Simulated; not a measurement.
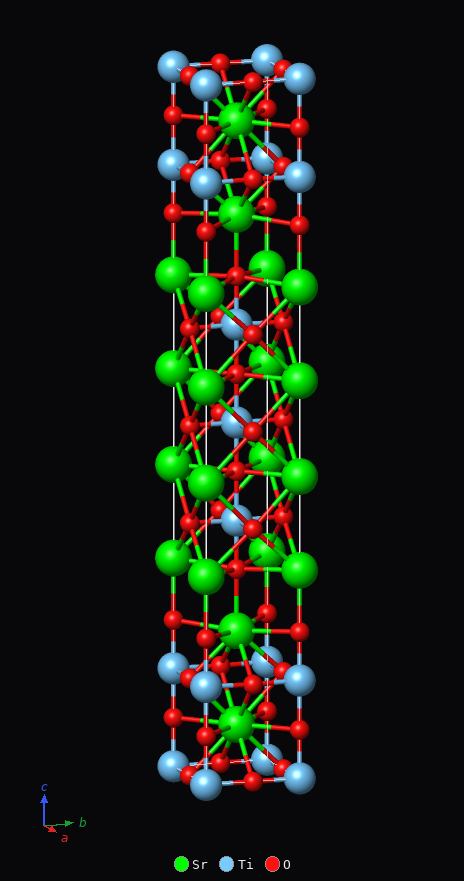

View slightly off an axis, drawn as a ball-and-stick model. The edges of the conventional unit cell are marked.

Sr4Ti3O10, space group I4/mmm (No. 139), a = 3.905 Å, b = 3.905 Å, c = 28.145 Å, α = 90.00°, β = 90.00°, γ = 90.00°. Its origin is a structure listed in the Materials Project. Earlier steps of the study may have refined or changed the cell and positions. It went into a calculation with the program.

This one geometry was computed with an electronic-structure code (DFT, plane waves, PAW) at five levels of theory: r2SCAN, PBE with spin-orbit coupling, HSE06, PBE0 and PBE. It was relaxed beforehand with r2SCAN.

Q: Which level gives the highest pressure at this volume, and what does that say about its equilibrium volume?

A: Highest: PBE with spin-orbit coupling (3.6 GPa) and PBE (3.6 GPa), which points to the largest equilibrium volume. Lowest, with the smallest volume: HSE06 (-1.5 GPa) and PBE0 (-1.6 GPa). Levels within 0.5 GPa of each other can't be told apart.

Q: How does the band gap change with the level of theory?

A: PBE with spin-orbit coupling: a gap of 1.89 eV, indirect; PBE: a gap of 1.89 eV, indirect; r2SCAN: a gap of 2.26 eV, indirect; HSE06: a gap of 3.36 eV, indirect; PBE0: a gap of 4.11 eV, indirect.

Q: Collect the results in a table.

A:
| level | cutoff (eV) | k-mesh of the run's cell | gap (eV) | pressure (GPa) |
| --- | --- | --- | --- | --- |
| r2SCAN | 500 | 10×10×10 | 2.26 | 0.0 |
| PBE with spin-orbit coupling | 420 | 10×10×10 | 1.89 | 3.6 |
| HSE06 | 420 | 6×6×6 | 3.36 | -1.5 |
| PBE0 | 420 | 6×6×6 | 4.11 | -1.6 |
| PBE | 420 | 10×10×10 | 1.89 | 3.6 |

Gaps are taken on the k-mesh, the band path or extra points of each run.

Time and hardware: 5 timed runs behind this (inputs of 17 atoms) needed 8.6 s to 4.4 min of wall time each (median 27 s), on one NVIDIA H100 GPU, with 4 threads of AMD EPYC 7R13 (Zen 3). For example: PBE band structure, 8.6 s; r2SCAN single point, 9 s; PBE0 single point, 4.3 min; HSE06 single point, 4.4 min. The times give a sense of scale, and aren't a controlled comparison. The hosts were shared, so the times are rough. The program was a development build.
